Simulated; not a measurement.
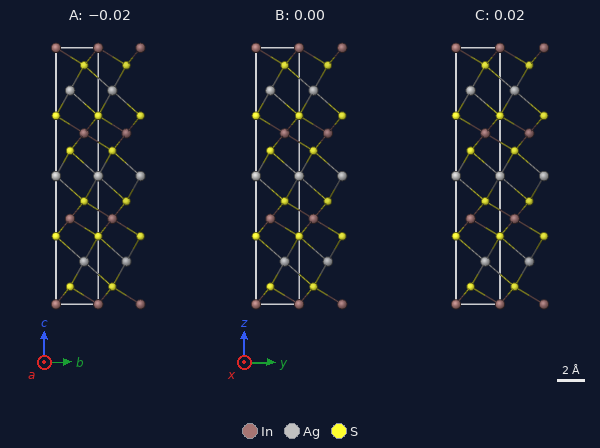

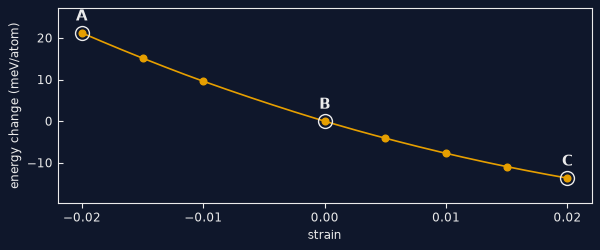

A scan of crystalline InAgS₂ (R-3m): the cell is strained along y alone, with the atoms kept at their fractional coordinates. x, y and z are the Cartesian axes of the input. The lettered frames are marked on the plot. The picture is a ball-and-stick view of the conventional cell (3 times the calculation's cell), repeated 2 × 2 × 1 with one cell outlined, seen along the a axis. Lengths and directions refer to the drawn axes.

Computed with DFT PBE, scalar-relativistic, plane waves, PAW. Settings: plane-wave cutoff 420 eV; k-point mesh 9 × 9 × 9; occupations gaussian; smearing width 0.05 eV; no spin polarisation. Energies (free energies at the smearing named) are counted from the cell as listed in its source, which wasn't relaxed.

**What does the scan show?**

The lowest computed point lies at the strain 0.02 (−13.7 meV/atom). The energy is still falling at the end of the range, so the minimum along this coordinate lies there or beyond. The end points stand at 21.2 meV/atom (−0.02) and −13.7 meV/atom (0.02). The unrelaxed reference is under a pressure of 7.2 GPa, which tilts the curve. The distortion takes the space group from R-3m to C2/m. At the strain −0.02 the cell of the drawing goes b 3.760 → 3.704 Å, γ 120.0° → 120.5°.

Timing: 8 of the runs behind this (PBE single point; inputs of 4 atoms) took 3.2 to 7.6 s of wall time each (median 7.3 s), on one thread (processor not recorded). The program was a development build.
